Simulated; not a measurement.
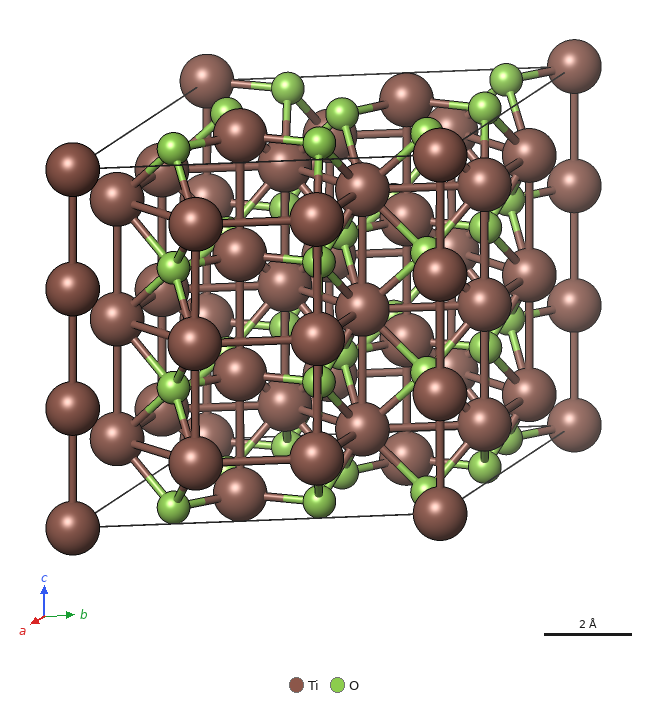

*The input geometry (ball-and-stick view of the cell of the calculation, seen slightly off an axis). An atom can appear more than once, as a periodic image.*

## Single-point calculation, with input and output: Ti27O26 (part 1 of 3)

Ti27O26 (defect cell, 53 atoms in the cell), computed with DFT PBE, scalar-relativistic, plane waves, PAW, spin-polarised.

The structure derives from a Materials Project entry.

Log
```
Engine: dft, aarch64-unknown-linux-gnu
Pseudopotentials: kind: paw
Pseudopotential: Ti, paw, valence charge 12, recommended cutoff 420 eV (normal), Ti.paw
Pseudopotential: O, paw, valence charge 6, recommended cutoff 420 eV (normal), O.paw
Functional definition: PBE
  parameter kappa = 0.804
  parameter beta = 0.06672455060314922
  exchange = pbe_x(kappa = kappa, mu = beta*pi^2/3)
  correlation = pbe_c(beta = beta)
Crystal: 53 atoms, lattice volume = 557.440 Å³
Basis set: ecut = 420 eV, 10907 PW (Γ), exchange–correlation on 120×120×120 points (8 copies of the dense FFT grid, shifted against one another)
Bands: 294, of which v1, the nominal top of the filled ones, is band 240 counted from 1 (239 counted from 0)
Symmetry: 1 space group operations
Space group: P1 (ITA 1), of the structure as read, at distance tolerance 8.2e-5 Å
Magnetic group: BNS 1.1 (UNI 1), of the structure as read, at distance tolerance 8.2e-5 Å
k-points: 10 of 18 (time reversal used)
Non-local potential: Ti, projectors of the file, l = 0: 3, l = 1: 2, l = 2: 3, l = 3: 1
Non-local potential: O, projectors of the file, l = 0: 2, l = 1: 2, l = 2: 1
PAW form: soft (Blöchl's): semilocal exchange-correlation on the pseudo side does not see the compensation charge
PAW one-centre angular grid: Ti, 590 points (default); XC on 64 Gauss nodes
PAW one-centre angular grid: O, 110 points (default); XC on 64 Gauss nodes
Initial density: superposition of atomic densities (chi_scale 0.1, normalization cell, long waves kept (reshape's long-wave potential 0.32 eV rms))
Starting moments: Σ|m| = 1 μB on 5 of 53 sites
Initial wavefunctions: pseudopotential atomic-orbital guess
Functional: x = pbe(κ = 0.804, μ = 0.2195149727645171), c = pbe(β = 0.06672455060314922)
SCF iter   1: F=—  HF=-82323.434379 eV  |F-HF|=—  |Δ(HF+E_count)|=         —  Δρ=5.64e-2 (↑5.56e-2 ↓5.64e-2)  dr2=1.23e2  dr2_m=7.14e-2  M=0.105 μB ∫|m|=0.194 μB  β_m=0.30  ethr=3.10e-3  ⟨swp⟩=5.8  Hψ=22453  notcnv=0  defer=31
Mixer restart at iter 1: flushing history
preconditioner: auto → Kerker (q_TF=auto, 2.661 Å⁻¹)  [metal: Δε(μ)=0.005 eV  Ē_g=8.970 eV  σ=0.050 eV  W_gap=0.06  n_scr=198 (ndim 8)  ℏωp=25.6 eV  f_vac=0.000  D(μ)=11.17/eV (n_scr^D=70)]
spin=Collinear: Kerker preconditioning applied to the charge; magnetization (m = ρ↑ − ρ↓) channel mixes plain (no charge-response kernel on spin).
SCF iter   2: F=—  HF=-82314.161728 eV  |F-HF|=—  |Δ(HF+E_count)|=    9.27e0  Δρ=2.41e-2 (↑2.29e-2 ↓2.41e-2)  dr2=2.06e1  dr2_m=2.13e-2  M=0.282 μB ∫|m|=0.348 μB  β_m=0.31  ethr=3.10e-3  ⟨swp⟩=3.0  Hψ=11413  notcnv=0  defer=919
SCF iter   3: F=—  HF=-82314.356218 eV  |F-HF|=—  |Δ(HF+E_count)|=   1.94e-1  Δρ=1.55e-2 (↑1.45e-2 ↓1.55e-2)  dr2=1.51e1  dr2_m=9.14e-3  M=0.311 μB ∫|m|=0.384 μB  β_m=0.53  ethr=3.10e-3  ⟨swp⟩=2.2  Hψ=6932  notcnv=0  defer=917
SCF iter   4: F=—  HF=-82313.930238 eV  |F-HF|=—  |Δ(HF+E_count)|=   4.26e-1  Δρ=8.30e-3 (↑8.28e-3 ↓8.30e-3)  dr2=5.05e0  dr2_m=1.29e-3  M=0.291 μB ∫|m|=0.367 μB  β_m=0.58  ethr=3.10e-3  ⟨swp⟩=2.9  Hψ=6672  notcnv=0  defer=917
SCF iter   5: F=—  HF=-82312.804219 eV  |F-HF|=—  |Δ(HF+E_count)|=    1.13e0  Δρ=5.85e-3 (↑5.85e-3 ↓5.51e-3)  dr2=1.18e0  dr2_m=1.36e-3  M=0.158 μB ∫|m|=0.236 μB  β_m=0.71  ethr=1.05e-3  ⟨swp⟩=3.1  Hψ=8037  notcnv=0  defer=920
SCF iter   6: F=—  HF=-82313.335642 eV  |F-HF|=—  |Δ(HF+E_count)|=   5.31e-1  Δρ=5.80e-3 (↑5.80e-3 ↓5.79e-3)  dr2=1.33e0  dr2_m=6.90e-4  M=0.105 μB ∫|m|=0.165 μB  β_m=0.58  ethr=2.45e-4  ⟨swp⟩=4.1  Hψ=11067  notcnv=0  defer=921
SCF iter   7: F=—  HF=-82313.209378 eV  |F-HF|=—  |Δ(HF+E_count)|=   1.26e-1  Δρ=1.61e-3 (↑1.58e-3 ↓1.61e-3)  dr2=8.13e-2  dr2_m=7.85e-4  M=0.053 μB ∫|m|=0.103 μB  β_m=0.64  ethr=2.45e-4  ⟨swp⟩=3.0  Hψ=6717  notcnv=0  defer=923
SCF iter   8: F=—  HF=-82313.219792 eV  |F-HF|=—  |Δ(HF+E_count)|=   1.04e-2  Δρ=8.90e-4 (↑8.90e-4 ↓7.67e-4)  dr2=1.95e-2  dr2_m=2.47e-4  M=0.034 μB ∫|m|=0.070 μB  β_m=0.65  ethr=1.69e-5  ⟨swp⟩=2.0  Hψ=10337  notcnv=0  defer=923
SCF iter   9: F=—  HF=-82313.219009 eV  |F-HF|=—  |Δ(HF+E_count)|=   7.83e-4  Δρ=4.72e-4 (↑4.72e-4 ↓4.49e-4)  dr2=8.76e-3  dr2_m=6.81e-5  M=0.018 μB ∫|m|=0.040 μB  β_m=0.61  ethr=4.05e-6  ⟨swp⟩=2.2  Hψ=8956  notcnv=0  defer=922
SCF iter  10: F=—  HF=-82313.217980 eV  |F-HF|=—  |Δ(HF+E_count)|=   1.03e-3  Δρ=2.45e-4 (↑1.83e-4 ↓2.45e-4)  dr2=1.45e-3  dr2_m=2.61e-5  M=0.010 μB ∫|m|=0.023 μB  β_m=0.67  ethr=1.82e-6  ⟨swp⟩=2.0  Hψ=6477  notcnv=0  defer=922
SCF iter  11: F=—  HF=-82313.218510 eV  |F-HF|=—  |Δ(HF+E_count)|=   5.30e-4  Δρ=1.39e-4 (↑1.33e-4 ↓1.39e-4)  dr2=7.77e-4  dr2_m=7.54e-6  M=0.006 μB ∫|m|=0.015 μB  β_m=0.62  ethr=3.02e-7  ⟨swp⟩=2.0  Hψ=9919  notcnv=0  defer=922
SCF iter  12: F=—  HF=-82313.218461 eV  |F-HF|=—  |Δ(HF+E_count)|=   4.85e-5  Δρ=6.59e-5 (↑6.59e-5 ↓5.88e-5)  dr2=2.05e-4  dr2_m=2.28e-6  M=0.003 μB ∫|m|=0.009 μB  β_m=0.62  ethr=1.62e-7  ⟨swp⟩=2.2  Hψ=7204  notcnv=0  defer=920
SCF iter  13: F=—  HF=-82313.218465 eV  |F-HF|=—  |Δ(HF+E_count)|=   3.48e-6  Δρ=3.90e-5 (↑3.90e-5 ↓3.65e-5)  dr2=6.28e-5  dr2_m=6.07e-7  M=0.002 μB ∫|m|=0.005 μB  β_m=0.62  ethr=4.27e-8  ⟨swp⟩=2.0  Hψ=7516  notcnv=0  defer=920
SCF iter  14: F=—  HF=-82313.218701 eV  |F-HF|=—  |Δ(HF+E_count)|=   2.36e-4  Δρ=2.75e-5 (↑2.75e-5 ↓2.55e-5)  dr2=3.05e-5  dr2_m=1.32e-7  M=0.001 μB ∫|m|=0.002 μB  β_m=0.58  ethr=1.31e-8  ⟨swp⟩=2.0  Hψ=10190  notcnv=0  defer=920
SCF iter  15: F=—  HF=-82313.218700 eV  |F-HF|=—  |Δ(HF+E_count)|=   1.01e-6  Δρ=1.30e-5 (↑1.30e-5 ↓1.19e-5)  dr2=5.96e-6  dr2_m=3.55e-8  M=0.000 μB ∫|m|=0.001 μB  β_m=0.59  ethr=6.35e-9  ⟨swp⟩=2.0  Hψ=6495  notcnv=0  defer=920
SCF iter  16: F=—  HF=-82313.218700 eV  |F-HF|=—  |Δ(HF+E_count)|=   5.94e-7  Δρ=6.92e-6 (↑6.24e-6 ↓6.92e-6)  dr2=2.05e-6  dr2_m=7.01e-9  M=0.000 μB ∫|m|=0.001 μB  β_m=0.73  ethr=1.24e-9  ⟨swp⟩=2.0  Hψ=8819  notcnv=0  defer=920
SCF iter  17: F=—  HF=-82313.218701 eV  |F-HF|=—  |Δ(HF+E_count)|=   2.75e-7  Δρ=6.35e-6 (↑6.35e-6 ↓6.22e-6)  dr2=1.45e-6  dr2_m=1.05e-9  M=-0.000 μB ∫|m|=0.000 μB  β_m=0.62  ethr=4.27e-10  ⟨swp⟩=2.0  Hψ=10182  notcnv=0  defer=920
SCF iter  18: F=—  HF=-82313.218701 eV  |F-HF|=—  |Δ(HF+E_count)|=   1.23e-7  Δρ=2.71e-6 (↑2.56e-6 ↓2.71e-6)  dr2=2.65e-7  dr2_m=6.43e-10  M=-0.000 μB ∫|m|=0.000 μB  β_m=0.66  ethr=3.03e-10  ⟨swp⟩=2.0  Hψ=6576  notcnv=0  defer=920
SCF iter  19: F=—  HF=-82313.218701 eV  |F-HF|=—  |Δ(HF+E_count)|=   2.58e-8  Δρ=1.54e-6 (↑1.51e-6 ↓1.54e-6)  dr2=1.06e-7  dr2_m=3.07e-10  M=-0.000 μB ∫|m|=0.000 μB  β_m=0.69  ethr=5.52e-11  ⟨swp⟩=2.0  Hψ=10171  notcnv=0  defer=920
SCF iter  20: F=—  HF=-82313.218701 eV  |F-HF|=—  |Δ(HF+E_count)|=   5.41e-9  Δρ=1.52e-6 (↑1.52e-6 ↓1.46e-6)  dr2=8.62e-8  dr2_m=3.08e-10  M=-0.000 μB ∫|m|=0.000 μB  β_m=0.58  ethr=2.21e-11  ⟨swp⟩=2.0  Hψ=7572  notcnv=0  defer=920
SCF iter  21: F=-82313.218701 eV  HF=-82313.218701 eV  |F-HF|=7.52e-9  |Δ(HF+E_count)|=   6.53e-9  Δρ=5.21e-7 (↑5.21e-7 ↓4.80e-7)  dr2=1.01e-8  dr2_m=8.73e-11  M=-0.000 μB ∫|m|=0.000 μB  ethr=1.80e-11  ⟨swp⟩=13.1  Hψ=26077  notcnv=0
SCF 1 converged in 21 iterations: F = -82313.218701 eV  dr2 = 1.01e-8
  greatest PAW one-centre occupation: 0.999 electrons in one spin orbital (limit 2), on the Ti atom at site 10 (counted from 0), in its partial waves of l = 0
```

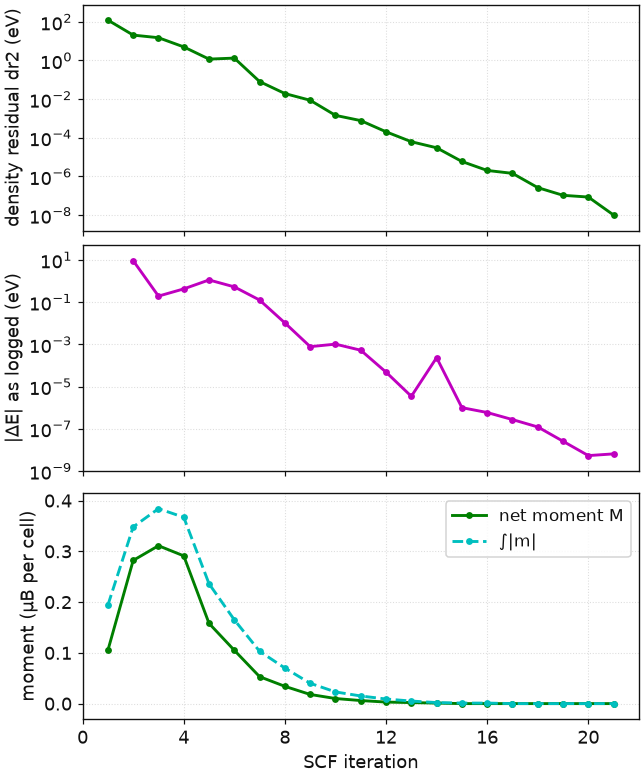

*Convergence of the self-consistent field: density residual dr2, size of the energy change and magnetic moment against the SCF iteration.*

The residual falls almost steadily, with no more than small rises. The net moment goes from 0.1 to 0.0 μB per cell, and ∫|m| falls to zero.

```
WARN: the starting moments were not kept: the SCF closed with an absolute magnetisation of 7.1e-5 μB, where they sum to 1 μB in size (5 sites). That is at most 0.1 of that sum. Measured as dr2_m measures the in/out step, that magnetisation stands 1.9e-10 eV from none, at or under the dr2_threshold of 1.0e-7 eV: it is no larger than a step whose dr2_m would equal this threshold. The system may hold no moment; this SCF shows only that its start led to no more than that. To try another start: raise the starting moments (crystal.atoms[].spin, magnetization.per_species, magnetization.initial_magnetization, or on a non-collinear deck that types none of these the spinor_matrix: blocks that start its atoms; where the total moment is fixed, keep their sum and leave initial_magnetization as it is; typed ones take the place of any that the run laid by itself, positive ones on a crystal's lanthanoids without a Hubbard term where scf.initial_density.shell_occupations: [] is typed) or, if the notice of its spin-set hold's release reads "site moments contracting" or "site moments show no strong build", lengthen the hold (scf.mixing.spin_hold: { on: { confirm: 4 } }). Each may lead to a state that holds a moment. A second SCF, from the converged charge density, with the starting moments and any scf.initial_density.shell_occupations laid on it anew, would have followed, and was not run: the deck does not ask for one (magnetization.retry_lost_moments is false, the default). To let it run, set magnetization.retry_lost_moments: true and run the deck again, where that key's refused combinations let it; where memory then withholds it, that run's warning says so.
SCF converged after 21 iterations
Magnetization: -0.0000 μB (240.0000 up, 240.0000 down)
Absolute magnetization: 0.0001 μB (∫|ρ↑−ρ↓|, with the PAW one-centre terms)
Spin contamination: 0.0000 ħ² per cell (⟨S²⟩ above its minimum at these occupations)
Per-site moments (μB) at R_I (Å): [(-5.989003246837348e-6, 0.8598931750841781), (1.8156684568084635e-7, 0.8569493038695986), (-5.835546349349538e-6, 0.8597721941092478), (-1.4323242515451388e-8, 0.8653910892862395), (9.208309065632498e-7, 0.8655549350573655), (3.794123792943103e-7, 0.8654761265176653), (4.278066274580933e-7, 0.8647983767921436), (7.983286017033387e-7, 0.8667131762205892), (7.833879073842999e-7, 0.8647876118459275), (-5.848527696607986e-6, 0.8597968112296671), (2.059282423627879e-7, 0.8569387583946775), (-5.991616367827485e-6, 0.8599039570573634), (3.7656604533371334e-7, 0.8654798963573379), (9.318703289455704e-7, 0.8655610145592479), (-1.9817194169646174e-8, 0.865394851684737), (7.693541872565708e-7, 0.8647767089229568), (8.139539262155418e-7, 0.8667215805315259), (4.123655998647501e-7, 0.8647511211817305), (4.6356482769892446e-7, 0.8124517937242222), (-8.650867470581361e-7, 0.8110128378998648), (-8.683181170645484e-7, 0.8110056076265282), (-1.831368930683452e-6, 0.8153556908293224), (2.8438259693605087e-7, 0.8110947779760047), (2.8102386129897985e-7, 0.8110775701756988), (1.3027987831768996e-6, 0.8111202780483784), (-1.7320423847722965e-7, 0.8107669178274111), (-1.732264350101327e-7, 0.8107569666026188), (1.0444134061594165e-7, 0.8110947779760047), (1.0412747137606897e-7, 0.8110775701756988), (-1.2297891231490597e-7, 0.8253342665572434), (-7.743038020690707e-8, 0.8107669178274111), (-7.7430594264408e-8, 0.8107569666026188), (-1.359616261796805e-7, 0.8124517937242222), (-2.118608931409559e-8, 0.8130804938562922), (-2.1277485024089026e-8, 0.8130886138268264), (3.283828489600799e-7, 0.8239242027424973), (1.2018609783711472e-7, 0.8110196783351559), (1.1592383560272897e-7, 0.8110199296979541), (1.0486811575639397e-7, 0.8153611667075311), (-1.0169438979748798e-7, 0.8131881239051746), (-1.0175078269465806e-7, 0.8132134509156493), (2.121833576498707e-7, 0.8111814596098925), (1.3602091557901856e-8, 0.8114333891956), (1.7445467030282816e-8, 0.8114201850350324), (3.304745007194725e-7, 0.8238783030593987), (1.1642260989930133e-7, 0.8110128378998648), (1.199204340012004e-7, 0.8110056076265282), (1.046620397562564e-7, 0.8153556908293224), (-1.0293136205440695e-7, 0.8132267580438606), (-1.0296548771271123e-7, 0.8132231311840922), (2.1209507559831525e-7, 0.8111202780483784), (1.6656817567194433e-8, 0.8113910959373195), (1.2673238920646129e-8, 0.8114190590004814)]
Free energy (F): -82313.218701 eV
Harris-Foulkes:  -82313.218701 eV  (|F-HF|=7.52e-9)
Internal energy: -82313.208462 eV  (E = F + TS)
E sigma→0 (E₀):  -82313.213581 eV
Entropy (-TS):   -0.010239 eV (-0.193 meV/atom)
Fermi energy:    15.777720 eV
--- Per-component energies (eV) ---
  E_band       = -3377.812723
  E_kinetic    = 11996.464924
  E_local      = -27225.617613  (includes V_loc(G=0)·N_el)
  E_nonlocal   = 1447.465319
  E_hartree    = 10866.086650
  E_xc         = -4585.611230
  E_vxc        = -5791.729790  (∫ρ·V_xc dr)
  E_paw        = -32395.202210  (= ΣΔE_a)
  E_vpaw       = -5536.633862  (= ΣTr[D̂ρ^β])
  E_aug_tail   = 0.066655  (compensation charges beyond the density's cutoff)
  E_ewald      = -42416.860957
  E_smearing   = -0.010239  (= −TS)
  E_closure    = -0.000000  (closes the sum)
  Σ components = -82313.218701   (vs F -82313.218701, Δ=0.00e0)
--- Forces (eV/Å), atoms counted from 1 ---
  atom   1  Ti     0.01099745    -0.01313607     0.01658377
  atom   2  Ti     0.00458550    -0.00164902     0.00092575
  atom   3  Ti     0.00832956    -0.01312291    -0.01517965
  atom   4  Ti    -0.00144264    -0.00252782     0.00256022
  atom   5  Ti    -0.00380393     0.00056902    -0.00097543
  atom   6  Ti    -0.00023600    -0.00371358    -0.00380401
  atom   7  Ti     0.00339355    -0.00801046    -0.00202863
  atom   8  Ti    -0.00381580     0.00467372     0.00040502
  atom   9  Ti     0.00416219    -0.00716503     0.00172065
  atom  10  Ti    -0.01630959     0.00241687     0.01715652
  atom  11  Ti    -0.00490831     0.00075153    -0.00090869
  atom  12  Ti    -0.01697805     0.00352665    -0.01854536
  atom  13  Ti    -0.00223869    -0.00007012     0.00386809
  atom  14  Ti     0.00113174    -0.00360434     0.00041737
  atom  15  Ti    -0.00154718    -0.00090380    -0.00239695
  atom  16  Ti    -0.00747194     0.00013300    -0.00326081
  atom  17  Ti     0.00581062    -0.00231243     0.00020613
  atom  18  Ti    -0.00799766     0.00047400     0.00214782
  atom  19  Ti    -0.00025188    -0.00397454     0.00084018
  atom  20  Ti    -0.00125467     0.00006598     0.00245391
  atom  21  Ti     0.00039064    -0.00151575    -0.00204204
  atom  22  Ti     0.00238267     0.00287728    -0.00099228
  atom  23  Ti     0.00040325     0.00014727     0.00381588
  atom  24  Ti    -0.00048581     0.00154371    -0.00395082
  atom  25  Ti     0.00085691    -0.00236291    -0.00017571
  atom  26  Ti     0.00095366     0.00105554     0.00127681
  atom  27  Ti     0.00132018     0.00144253    -0.00104461
  atom  28  O      0.00306146     0.00473373     0.00854039
  atom  29  O      0.00200631     0.00498059    -0.00854214
  atom  30  O      0.00283278     0.00450672     0.00026379
  atom  31  O      0.00132739     0.00058098    -0.00297157
  atom  32  O      0.00037340     0.00088072     0.00284742
  atom  33  O      0.00136368     0.00267229     0.00033505
  atom  34  O      0.00086809     0.00131796    -0.00272786
  atom  35  O      0.00032017     0.00137757     0.00226568
  atom  36  O      0.00782805     0.00140082    -0.00139999
  atom  37  O      0.00119707    -0.00037439     0.00056281
  atom  38  O      0.00232505     0.00201923    -0.00109602
  atom  39  O      0.00074264     0.00156636    -0.00003385
  atom  40  O     -0.00098636    -0.00043396    -0.00335421
  atom  41  O     -0.00232505    -0.00007301     0.00348524
  atom  42  O     -0.00028175    -0.00027900     0.00147624
  atom  43  O     -0.00039812     0.00146270    -0.00161632
  atom  44  O      0.00109100     0.00376049     0.00128830
  atom  45  O     -0.00278061     0.00733896     0.00075879
  atom  46  O      0.00075389     0.00348963     0.00144552
  atom  47  O     -0.00073660     0.00135659    -0.00095873
  atom  48  O      0.00048367     0.00082936     0.00060270
  atom  49  O      0.00123382    -0.00202631    -0.00365109
  atom  50  O      0.00090195    -0.00158671     0.00433164
  atom  51  O     -0.00134434     0.00031414    -0.00123243
  atom  52  O      0.00269830     0.00376070    -0.00230528
  atom  53  O      0.00147165     0.00082184     0.00261319
  max |Σ_I F_I| component: 6.32e-6 eV/Å
--- Band table (eV; the first three rows and the last of 20) ---
```

Time and hardware: the run behind this (53 atoms in its input) needed 4.8 min on 8 threads of Arm Neoverse V2, with a peak memory of 7.1 GiB. Launch command: `dft run input.yaml --threads 8 --pin off --max-ram 16384MiB --backend cpu --events-out ev --progress --plain --runs-dir out`. The host was shared, and the program was a development build.
